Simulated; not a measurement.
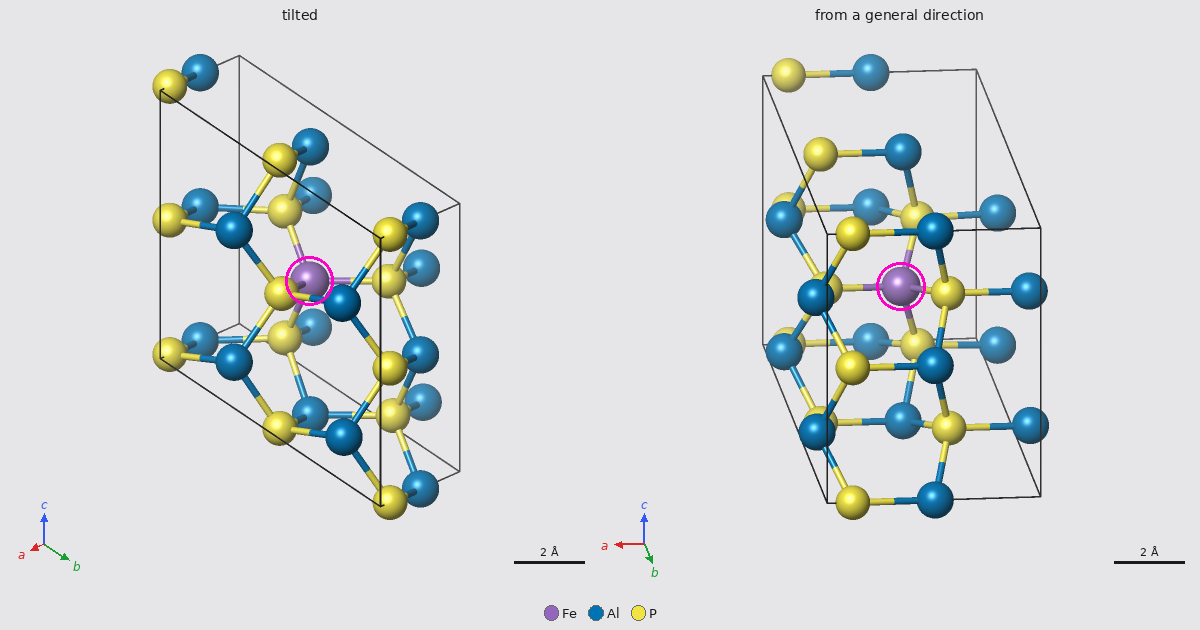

A ball-and-stick rendering, viewed slightly off an axis and from a general direction. Lines trace the edges of the supercell. The host is AlP, in a cell of 16 sites, and the cell carries a charge of -1. A ring marks the defect's site.

Name the defect and give its surroundings.

Answer. Iron on an aluminium site (a substitutional impurity). It is bonded to four P in a tetrahedral arrangement at about 2.3 Å.

Setup: unnamed code, DFT PBE, scalar-relativistic, plane waves, PAW; E_cut = 420 eV, a 1×1×1 grid in reciprocal space, Gaussian smearing of 0.01 eV, collinear spins.

Does the calculation give a net moment?

Answer. Yes, a net moment of 2.0 μB per cell in this solution.

The atoms were relaxed in the host's cell with DFT PBE, scalar-relativistic, plane waves, PAW.

Time and hardware: a run of the PBE relaxation behind this (16 atoms in its input) took 2.9 s of wall time on 4 threads of Arm Neoverse V2, with a peak memory of 0.43 GiB. The machine was shared with other jobs. The program was a development build.
